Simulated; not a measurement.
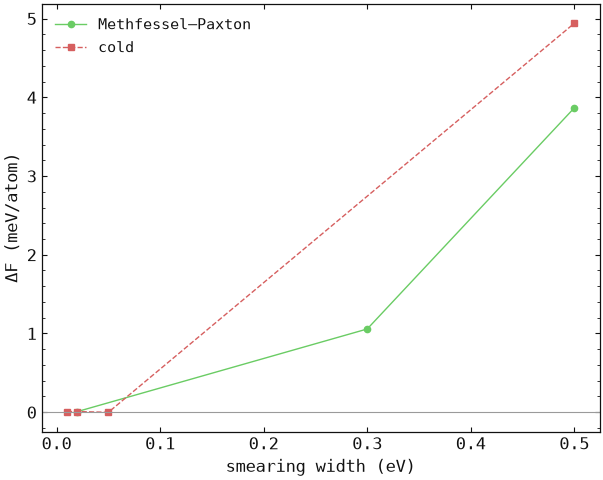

Free energy against smearing width for several smearing schemes.
The run: Al₂Ru (I4/mmm, 3 atoms in the cell), by DFT PBEsol, scalar-relativistic, plane waves, PAW; cutoff 420 eV, 18×18×18 k-mesh.
ΔF is counted from the tetrahedron result.

How far does each scheme shift the free energy at its largest width?

Answer. Methfessel–Paxton smearing: 3.9 meV/atom at 0.5 eV. Cold smearing: 4.9 meV/atom at 0.5 eV.

Cost: 8 timed runs behind this (PBEsol single point) took 6.8 to 8.8 s of wall time each (median 7.5 s), on one thread of Intel Xeon 6975P-C (Granite Rapids). Shared hosts; development build.
